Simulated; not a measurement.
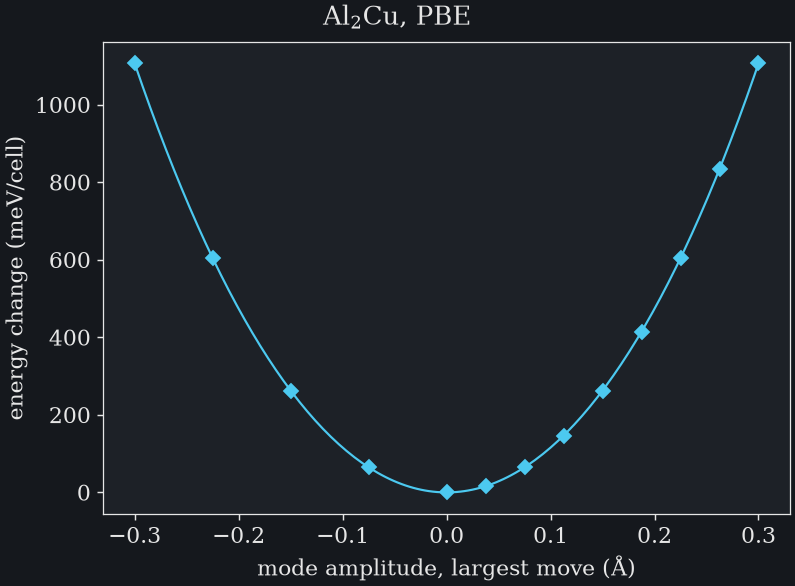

The figure shows the energy change against mode amplitude for Al₂Cu, space group I4/mcm (No. 140).

Starting cell:
```yaml
crystal:
  lattice:
    - [-3.02619, 3.02619, 2.44162]
    - [3.02619, -3.02619, 2.44162]
    - [3.02619, 3.02619, -2.44162]
  atoms:
    - { symbol: Al, position: [0.15872, 0.65872, 0.81744] }
    - { symbol: Al, position: [0.65872, 0.84128, 0.50000] }
    - { symbol: Al, position: [0.84128, 0.34128, 0.18256] }
    - { symbol: Al, position: [0.34128, 0.15872, 0.50000] }
    - { symbol: Cu, position: [0.75000, 0.75000, 0.00000] }
    - { symbol: Cu, position: [0.25000, 0.25000, 0.00000] }
```

Displacement pattern for amplitude 1 (x, y, z for each atom, in the order of the cell):
```csv
atom,x,y,z
Al1,0.71,-0.71,0.00
Al2,-0.71,-0.71,0.00
Al3,-0.71,0.71,0.00
Al4,0.71,0.71,0.00
Cu5,0.00,0.00,0.00
Cu6,0.00,0.00,0.00
```

Calculation: a normal mode of the cell frozen into a crystal at growing amplitude, by plane-wave density functional theory with PAW datasets, free energies less that of the undisturbed cell, pressure positive in compression; scalar-relativistic. Level: PBE, no spin polarisation.

- wave cutoff: 420 eV
- k mesh: 12×12×12
- occupations: Gaussian
- smearing width: 0.15 eV
- k shift: (0, 0, 0) (mesh steps)
- start: relaxed

The points at mode amplitude −0.225, −0.075, 0.15 and 0.3 follow from computed ones by symmetry.

From this curve and the settings, what does the calculation give for the force along the mode and pressure at the same points?

The force along the mode falls from 7.9 eV/Å at mode amplitude −0.3000 Å to −7.9 eV/Å at 0.3000 Å, and changes sign near 0.000 Å. The pressure goes from 6.627 GPa at mode amplitude −0.3000 Å to 6.627 GPa at 0.3000 Å, not monotonically, with a low of 0.077 GPa at 0.0000 Å.

```json
{"mode amplitude, largest move (Å)": "-0.3000", "force along the mode (eV/Å)": "7.9", "pressure (GPa)": "6.627"}
{"mode amplitude, largest move (Å)": "-0.2250", "force along the mode (eV/Å)": "5.6", "pressure (GPa)": "3.702"}
{"mode amplitude, largest move (Å)": "-0.1500", "force along the mode (eV/Å)": "3.6", "pressure (GPa)": "1.670"}
{"mode amplitude, largest move (Å)": "-0.0750", "force along the mode (eV/Å)": "1.7", "pressure (GPa)": "0.473"}
{"mode amplitude, largest move (Å)": "0.0000", "force along the mode (eV/Å)": "0.0", "pressure (GPa)": "0.077"}
{"mode amplitude, largest move (Å)": "0.0375", "force along the mode (eV/Å)": "-0.9", "pressure (GPa)": "0.176"}
{"mode amplitude, largest move (Å)": "0.0750", "force along the mode (eV/Å)": "-1.7", "pressure (GPa)": "0.473"}
{"mode amplitude, largest move (Å)": "0.1125", "force along the mode (eV/Å)": "-2.6", "pressure (GPa)": "0.970"}
{"mode amplitude, largest move (Å)": "0.1500", "force along the mode (eV/Å)": "-3.6", "pressure (GPa)": "1.670"}
{"mode amplitude, largest move (Å)": "0.1875", "force along the mode (eV/Å)": "-4.5", "pressure (GPa)": "2.578"}
{"mode amplitude, largest move (Å)": "0.2250", "force along the mode (eV/Å)": "-5.6", "pressure (GPa)": "3.702"}
{"mode amplitude, largest move (Å)": "0.2625", "force along the mode (eV/Å)": "-6.7", "pressure (GPa)": "5.049"}
{"mode amplitude, largest move (Å)": "0.3000", "force along the mode (eV/Å)": "-7.9", "pressure (GPa)": "6.627"}
```

Run times: 9 of the runs behind this (PBE single point; inputs of 6 atoms) took 18 to 32 s of wall time each (median 21 s), on 1 to 2 threads of AMD EPYC 7R43 (Zen 3) or Arm Neoverse V2. Launch command of the longest: `dft run input.yaml --threads 1 --pin off --max-ram 2560MiB --backend cpu --events-out ev --progress --plain --runs-dir out`. The hosts were shared, and the program was a development build.
